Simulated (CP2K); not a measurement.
**Energy of LiAg along an even scaling of the cell**

System: LiAg (Pm-3m, 2 atoms in the cell).
Method: Kohn-Sham DFT of a periodic cell, PBE, GTH-PBE with UZH-TZVP basis, no spin polarisation (CP2K 2026.2).

The 6 runs differ only in the geometry, by an even scaling of the cell at fixed fractional positions. The structure derives from an entry of the Crystallography Open Database.

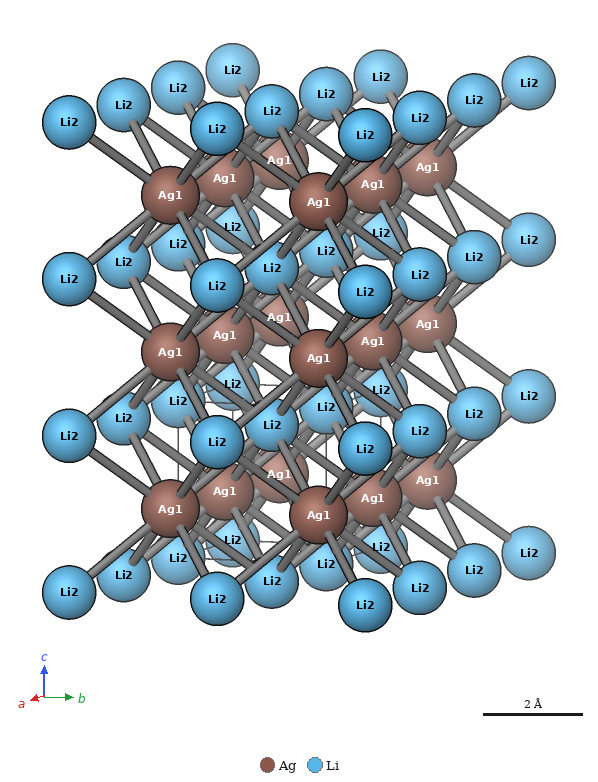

Figure 1. The structure of run 4 (ball-and-stick view of the cell of the calculation, repeated 3 × 2 × 3, seen slightly off an axis; atoms are numbered from 1 in the order of the input).

**Input of run 4**
```
&GLOBAL
  PROJECT liag_eos
  RUN_TYPE ENERGY_FORCE
  PRINT_LEVEL LOW
&END GLOBAL
&FORCE_EVAL
  METHOD QS
  STRESS_TENSOR ANALYTICAL
  &DFT
    BASIS_SET_FILE_NAME BASIS_MOLOPT_UZH
    POTENTIAL_FILE_NAME POTENTIAL_UZH
    WFN_RESTART_FILE_NAME previous-RESTART.kp
    &MGRID
      CUTOFF 450
      REL_CUTOFF 60
      NGRIDS 4
    &END MGRID
    &QS
      METHOD GPW
      EPS_DEFAULT 1.0E-10
    &END QS
    &KPOINTS
      SCHEME MONKHORST-PACK 8 8 8
      GAMMA_CENTERED T
      SYMMETRY T
      SYMMETRY_BACKEND SPGLIB
    &END KPOINTS
    &SCF
      SCF_GUESS RESTART
      EPS_SCF 1.0E-6
      MAX_SCF 100
      ADDED_MOS 13
      CHOLESKY OFF
      EPS_EIGVAL 1.0E-7
      &DIAGONALIZATION ON
        ALGORITHM STANDARD
      &END DIAGONALIZATION
      &MIXING ON
        METHOD BROYDEN_MIXING
        ALPHA 0.4
        BETA 1.5
        NBUFFER 8
      &END MIXING
      &SMEAR ON
        METHOD FERMI_DIRAC
        ELECTRONIC_TEMPERATURE 580.23
      &END SMEAR
    &END SCF
    &XC
      &XC_FUNCTIONAL PBE
      &END XC_FUNCTIONAL
    &END XC
    &PRINT
      &KPOINTS ON
      &END KPOINTS
      &MULLIKEN ON
      &END MULLIKEN
      &MO ON
        ENERGIES T
        OCCUPATION_NUMBERS T
        &EACH
          QS_SCF 0
        &END EACH
        ADD_LAST NUMERIC
      &END MO
    &END PRINT
  &END DFT
  &SUBSYS
    &CELL
      ABC 3.1889807439 3.1889807439 3.1889807439
      ALPHA_BETA_GAMMA 90.0000000000 90.0000000000 90.0000000000
      PERIODIC XYZ
    &END CELL
    &COORD
      SCALED
      Ag  0.5000000000 0.5000000000 0.5000000000
      Li  0.0000000000 0.0000000000 0.0000000000
    &END COORD
    &KIND Ag
      BASIS_SET TZVP-MOLOPT-PBE-GTH-q11
      POTENTIAL GTH-PBE-q11
    &END KIND
    &KIND Li
      BASIS_SET TZVP-MOLOPT-PBE-GTH-q3
      POTENTIAL GTH-PBE-q3
    &END KIND
    &PRINT
      &ATOMIC_COORDINATES ON
      &END ATOMIC_COORDINATES
      &CELL ON
      &END CELL
    &END PRINT
  &END SUBSYS
  &PRINT
    &FORCES ON
    &END FORCES
    &STRESS_TENSOR ON
    &END STRESS_TENSOR
  &END PRINT
&END FORCE_EVAL
```

Command:
```bash
OMP_NUM_THREADS=1 cp2k.psmp -i liag_eos.inp -o liag_eos.out
```

Lattice vectors (Å) and fractional positions of run 4:
```
   3.188981    0.000000    0.000000
   0.000000    3.188981    0.000000
   0.000000    0.000000    3.188981
Ag  0.500000  0.500000  0.500000
Li  0.000000  0.000000  0.000000
```

Run 5 differs from it as follows:
```diff
-      ABC 3.1889807439 3.1889807439 3.1889807439
+      ABC 3.2096889913 3.2096889913 3.2096889913
```

**Results, with one run withheld**

```csv
run,volume per atom (Å³),"free energy per atom, from the lowest run given (meV)",pressure (GPa)
1,14.944,10.30,3.45
2,15.261,4.64,2.27
3,15.579,1.17,1.22
4,16.215,0.00,−0.56
5,16.533,?,?
6,16.851,5.11,−1.96
```

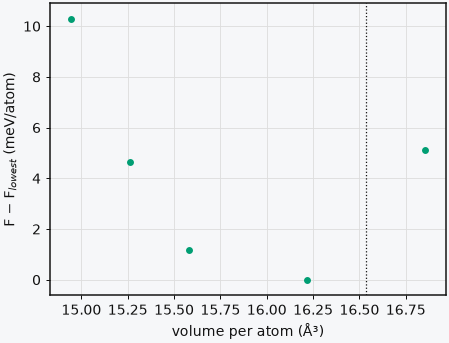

Figure 2. Free energy per atom of the runs given; the dotted line marks run 5.

What should run 5 give?

A cubic polynomial in V^(−2/3) (the Birch–Murnaghan form), fitted to the 5 runs given, misses them by at most 0.01 meV per atom. With x = V^(−2/3) − 0.15918 Å⁻², it reads F = 0.17163 + 660.72 x + 1.9765e+05 x² + 5.7577e+05 x³ (meV per atom). At run 5 it gives 1.86 meV per atom, and the run itself gives 1.86. The slope of the fit gives a pressure −dF/dV of −1.30 GPa there, and the run prints −1.30 GPa. The fit has its minimum at 15.999 Å³ per atom, where V d²F/dV² gives 43 GPa: the bulk modulus at this level, since symmetry fixes the shape and the positions.

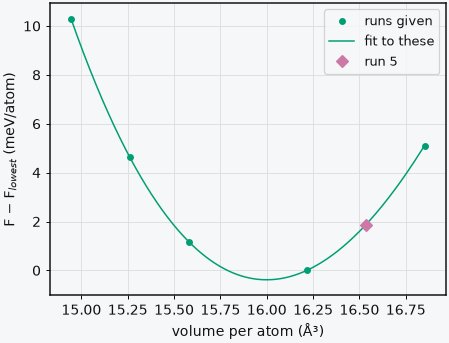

Figure 3. The fit and the withheld run.

**Some lines of the output (run 5)**
```
[...]
 CELL| Volume [angstrom^3]:                                            33.066548
 CELL_REF| Volume [angstrom^3]:                                        33.066548
                        Smear method:                                FERMI_DIRAC
  Step     Update method      Time    Convergence         Total energy    Change
  Fermi energy:                                                 0.15785649343726
  Total energy:                                               -44.61843965785656
  Total energy (extrapolated to T->0):                        -44.61839548777825
 MO| E(Fermi):            0.157856 a.u.          4.295494 eV
 MO| Band gap:            0.143570 a.u.          3.906740 eV
 MO| Band gap:            0.141004 a.u.          3.836908 eV
 MO| Band gap:            0.143621 a.u.          3.908124 eV
 MO| Band gap:            0.142008 a.u.          3.864221 eV
 MO| Band gap:            0.140822 a.u.          3.831967 eV
```

Cost: 6 timed runs behind this (PBE single point; inputs of 2 atoms) needed 40 to 60 s of wall time each (median 56 s), on one thread of Arm Neoverse V2. The hosts were shared, so the times are rough.
